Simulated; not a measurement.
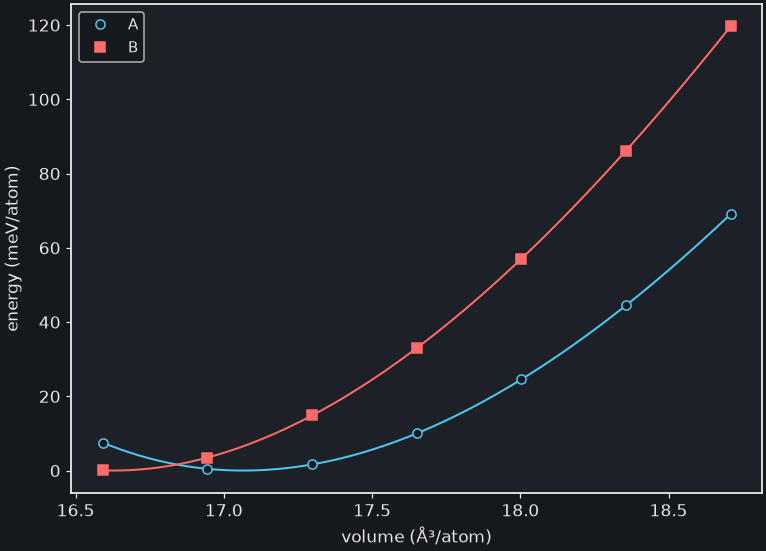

The figure compares two calculations of the energy against volume, each curve from its own zero. The first is for Au, space group Cmcm (No. 63).

The cell holds 2 atoms.

Calculation: all-electron LAPW DFT, no spin polarisation; energies at scaled volumes of the given cell, shape and fractions fixed, counted from the fit's minimum, third-order Birch-Murnaghan fit. Level: LDA.

- k mesh: 11×11×6
- occupations: Fermi–Dirac
- smearing width: 0.05 eV
- potentials: all electron LAPW, scalar relativistic
- program settings: basis error eV/atom 0.001

In the second, the level changes from LDA to PBEsol.

Q: Which of A and B is the second calculation, and what did the change do?

A: A. The equilibrium volume rises from 16.63 to 17.07 Å³/atom (+2.6 %) and the bulk modulus falls from 192 to 172 GPa (−10 %).

For LDA, limits of the calculation: the fit and the printed pressures may not fully agree, or the minimum may lie near the end of the range; spin-orbit coupling left out, heavy elements; the atomic fractions, and in a volume scan the shape, are frozen while scaling, which makes layered, chain and framework solids too stiff.

For PBEsol, limits of the calculation: spin-orbit coupling left out, heavy elements; the atomic fractions, and in a volume scan the shape, are frozen while scaling, which makes layered, chain and framework solids too stiff.

V0 and the bulk modulus come from third-order Birch–Murnaghan fits.

Wall times with 2 atoms in the input: PBEsol equation of state, 12 min; LDA equation of state, 13 min. They ran on one thread of Intel Xeon at 2.5 GHz (Skylake/Cascade Lake). The times give a sense of scale, and aren't a controlled comparison. The hosts were shared, and the program was a development build.
